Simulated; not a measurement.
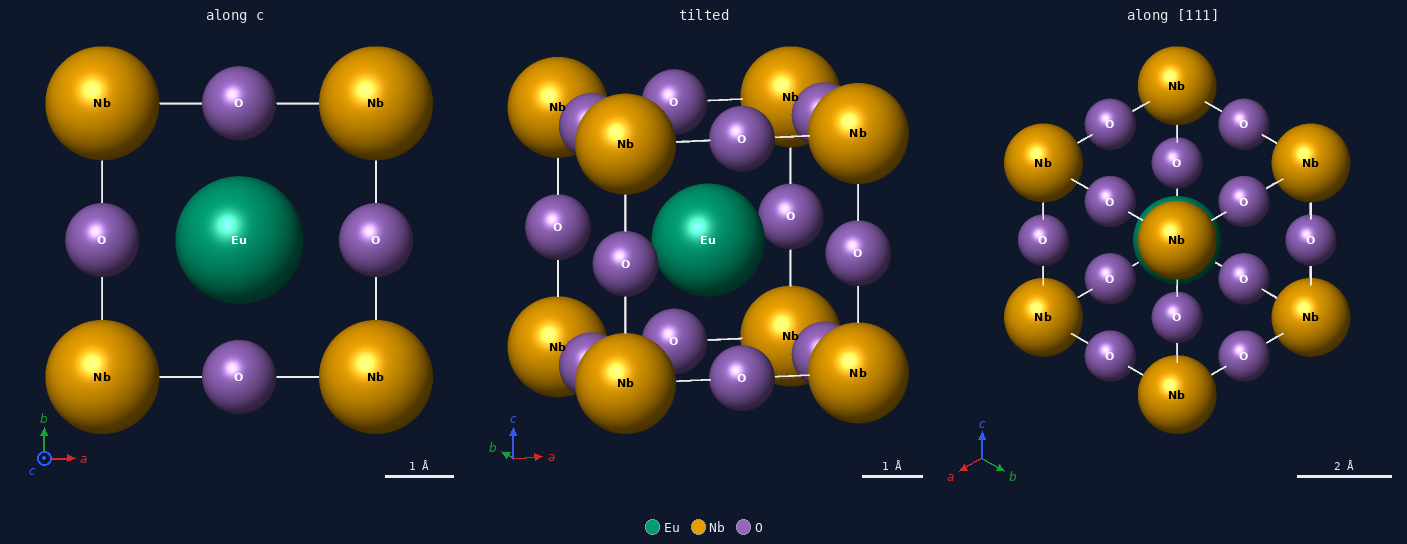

Crystal structure, spheres-only style, seen along the c axis, slightly off an axis and along [111]. Lines trace the edges of the conventional unit cell.

Cell dimensions are a = 4.04 Å, b = 4.04 Å, c = 4.04 Å, α = 90.00°, β = 90.00°, γ = 90.00°.

### Read off the composition.

EuNbO₃. The cell holds 1 Eu, 1 Nb, 3 O, counting shared atoms by their share.

### What is the Hermann-Mauguin symbol of the space group?

Pm-3m (No. 221), with Eu on 1b, Nb on 1a and O on 3d.

### Give the prototype.

Cubic perovskite.

It goes back to a measured structure from the Crystallography Open Database. Earlier steps of the study, as a rule a relaxation of our own, may have changed the cell and positions, so they can lie some per cent off the listed ones. An electronic-structure calculation with the program was run on it.

Timing: the PBEsol single point behind this (5 atoms in its input) took 2.1 s (wall time) on 8 threads of Arm Neoverse V1, with a peak memory of 0.43 GiB. The host was shared, and the program was a development build.
